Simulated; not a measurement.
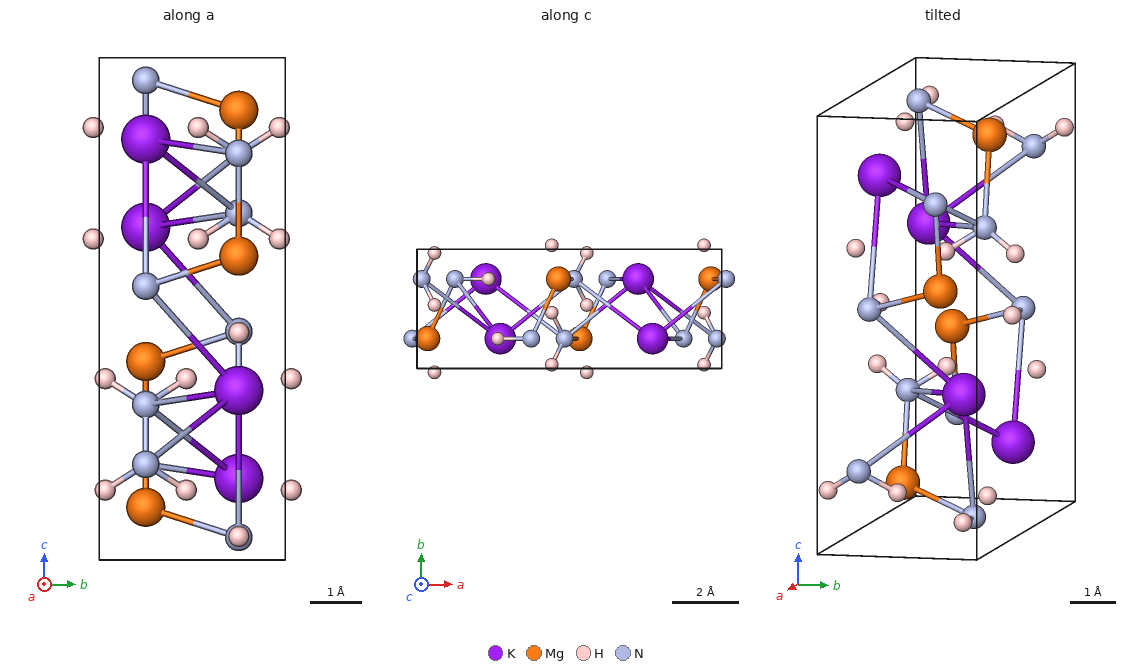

An orthographic ball-and-stick view of the structure, along the a axis, along the c axis and slightly off an axis. The parallelepiped is the conventional unit cell.

Cell parameters: a = 9.350 Å, b = 3.663 Å, c = 9.890 Å, α = 90.00°, β = 90.00°, γ = 90.00°.

A stick is drawn for H–N up to 1.32 Å, K–N up to 3.56 Å, Mg–N up to 2.63 Å (cut-off distances).

What is the chemical formula?

Answer. KMgH3N2. The cell holds 4 K, 4 Mg, 12 H, 8 N, counting shared atoms by their share.

Which atoms are bonded to H?

Answer. Each H has one N at about 1.0 Å.

Describe the connectivity.

Answer. With all bonds counted the structure is a three-dimensional framework. Leaving out the bonds to K, what remains is MgH3N2 chains along [010].

The structure was taken from a measured structure from the Crystallography Open Database. The atoms were relaxed in a fixed cell with DFT, PBE, plane-wave PAW, scalar-relativistic.

Run time: the run behind this (28 atoms in its input) took 3 min of wall time on 2 threads of Intel Xeon at 2.5 GHz (Skylake/Cascade Lake), with a peak memory of 1 GiB. The host was shared with other jobs. The program was a development build.
